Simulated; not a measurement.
## Ga2Pt (space group Fm-3m, No. 225): the states at the Fermi level

```cif
data_structure
_symmetry_space_group_name_H-M 'P 1'
_symmetry_Int_Tables_number 1
_cell_length_a 4.1797
_cell_length_b 4.1797
_cell_length_c 4.1797
_cell_angle_alpha 60.000
_cell_angle_beta 60.000
_cell_angle_gamma 60.000
_cell_volume 51.63
loop_
_atom_site_label
_atom_site_type_symbol
_atom_site_fract_x
_atom_site_fract_y
_atom_site_fract_z
_atom_site_occupancy
Ga1 Ga 0.25000 0.25000 0.25000 1
Ga2 Ga 0.75000 0.75000 0.75000 1
Pt1 Pt 0.00000 0.00000 0.00000 1
```

All numbers here come from DFT LDA, scalar-relativistic, plane waves, PAW; levels and slopes on a dense k mesh at the converged density. No spin polarisation. The levels come from a k mesh of 34×34×34 points. Unrelaxed database geometry.

## 1. The sheets

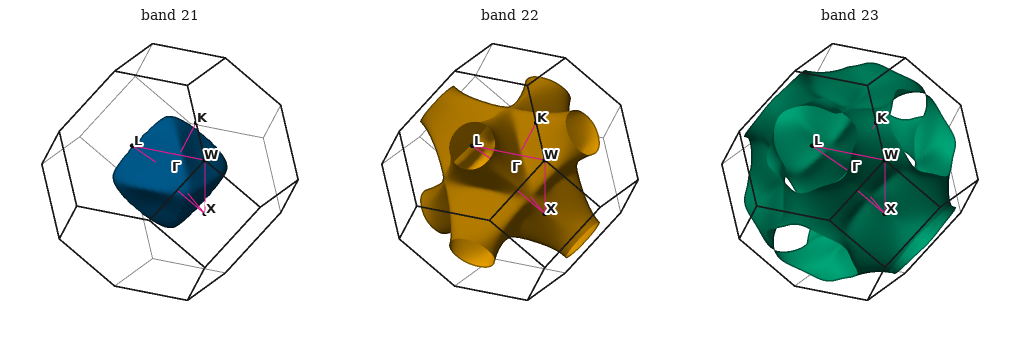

The figure shows the computed Fermi surface of this crystal. Each panel holds one band. The brighter face of a sheet looks towards empty states.

> Describe the Fermi surface sheet by sheet.

Three bands cross the Fermi level; this is a three-dimensional metal.

Band 21: one hole pocket in a ring or shell around Γ (7.3 % of the zone) and specks under 0.04 % of the zone, which the mesh doesn't resolve and which may come from the interpolation.
Band 22: a multiply connected open sheet, with filled and empty regions both running through the repeated zones in all directions (the band is filled at X and empty at Γ and L).
Band 23: an open network that joins neighbouring zones in all directions (the band is filled at X and empty at Γ and L).
The shape of the surface of band 21 changes its kind within 0.07 eV of this level, so small parts may appear, vanish, join or separate.

> What does the calculation give for N(E_F) and the Drude plasma frequency?

The density of states at the Fermi level is 1.2 states/eV per primitive cell. The intraband plasma frequency is 8.1 eV in all directions.

## 2. Weight on the atoms

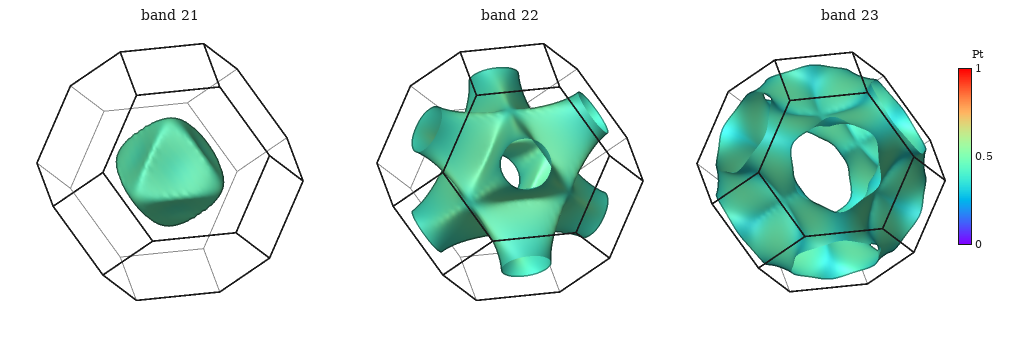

Fermi surface of this crystal, coloured by the weight of the states on Pt (Voronoi cells).

> On which elements do the states at the Fermi level lie?

Band 21: Ga (60 %) and Pt (40 %). Band 22: Ga (55 %) and Pt (45 %). Band 23: Ga (59 %) and Pt (41 %).

## 3. Cuts and bands

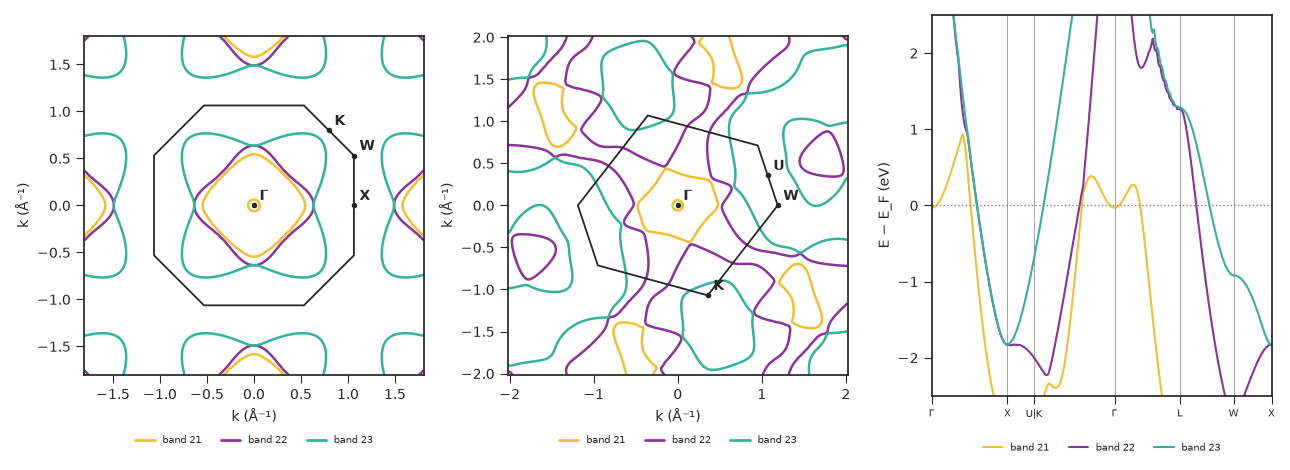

This crystal: cuts through the Fermi surface in the plane through Γ, X and W and the plane through Γ, W and U, and the bands that cross the Fermi level.

> Give each band's level at the labelled points, in eV from the Fermi level.

```tsv
band	Γ	X	L
band 21	−0.03	below	below
band 22	above	−1.83	+1.28
band 23	above	−1.83	+1.28
```

Negative values are filled states; "above" and "below" lie outside the plotted window.

## 4. Speeds

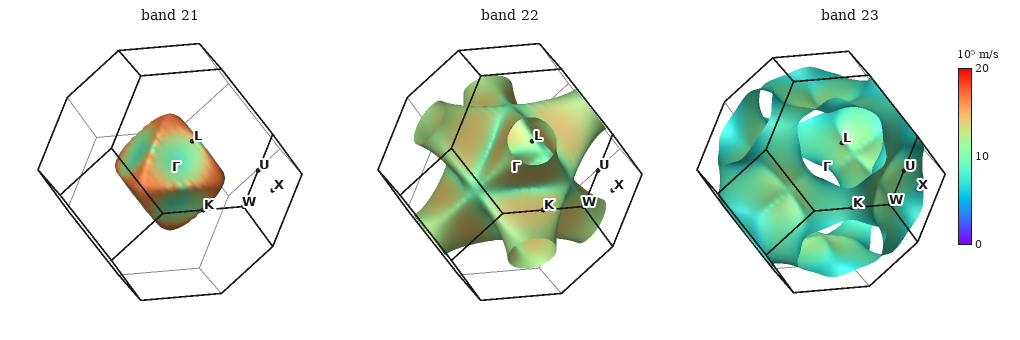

Fermi surface of this crystal, coloured by the Fermi speed.

> Give the range and mean of the Fermi speed for each band.

Band 21: 8.7 to 17 × 10⁵ m/s over most of the sheet, 11 × 10⁵ m/s on average over states. Band 22: 10 to 14 × 10⁵ m/s over most of the sheet, 12 × 10⁵ m/s on average over states. Band 23: 6.9 to 11 × 10⁵ m/s over most of the sheet, 8.7 × 10⁵ m/s on average over states.

> Which of these bands adds most to the density of states at the Fermi level?

Band 23, with 0.59 of 1.2 states/eV per cell.

Spin-orbit coupling is left out; with Pt it can split, shift or remove sheets. The Fermi level moves by 0.036 eV between the self-consistent and the finer mesh, more than the depth of the shallowest pocket, which is therefore unsettled. Necks and pockets thinner than about two mesh steps aren't resolved, so separate pockets may in truth be joined.

Cost: 110 s on 1 thread of Arm Neoverse N1, on a shared host, peak memory 0.86 GiB.
